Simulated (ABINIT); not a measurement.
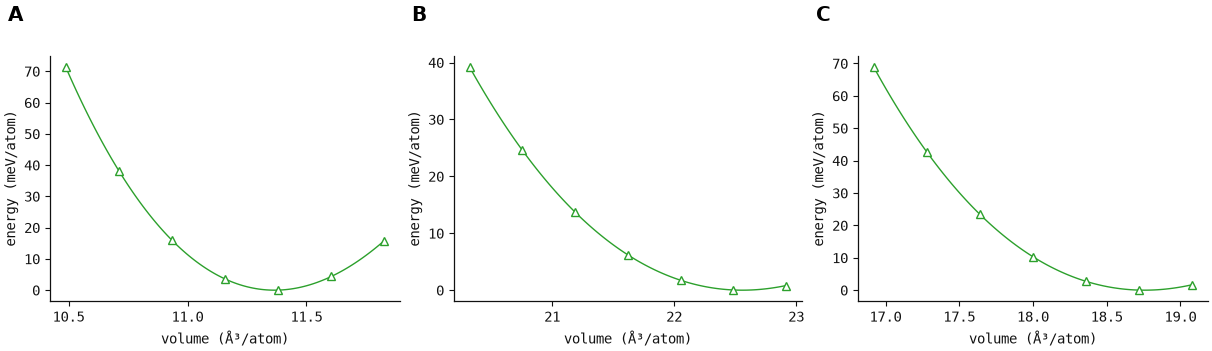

Each panel shows the energy against volume for one of these solids: Al₂Au, Fm-3m (No. 225); Mg₂Ge, Fm-3m (No. 225); NbC, Fm-3m (No. 225).

Method: plane-wave DFT, no spin polarisation; energies at scaled volumes of the given cell, shape and fractions fixed, counted from the fit's minimum, third-order Birch-Murnaghan fit (ABINIT 10.8.3). Level: revPBE.

> Which panel belongs to which solid?

A is NbC (energy from 0.02 meV/atom to 71.37 meV/atom, V0 11.37 Å³/atom, B0 292 GPa); B is Mg₂Ge (energy from 0.03 meV/atom to 39.22 meV/atom, V0 22.56 Å³/atom, B0 47.3 GPa); C is Al₂Au (energy from 0.02 meV/atom to 68.91 meV/atom, V0 18.76 Å³/atom, B0 99.9 GPa).

For Al₂Au, limits of the calculation: pressures at fixed basis lie under the slope of the energies; spin-orbit coupling left out, heavy elements.

For Mg₂Ge, limits of the calculation: pressures at fixed basis lie under the slope of the energies.

For NbC, limits of the calculation: pressures at fixed basis lie under the slope of the energies.

Cost: 3 timed runs behind this (revPBE equation of state; inputs of 2 to 3 atoms) needed 93 s to 6.2 min of wall time each, on one thread of Arm Neoverse V1 or Arm Neoverse V2. Launch command: `abinit run.abi > log 2>&1`. The hosts were shared with other jobs, which can slow a run.
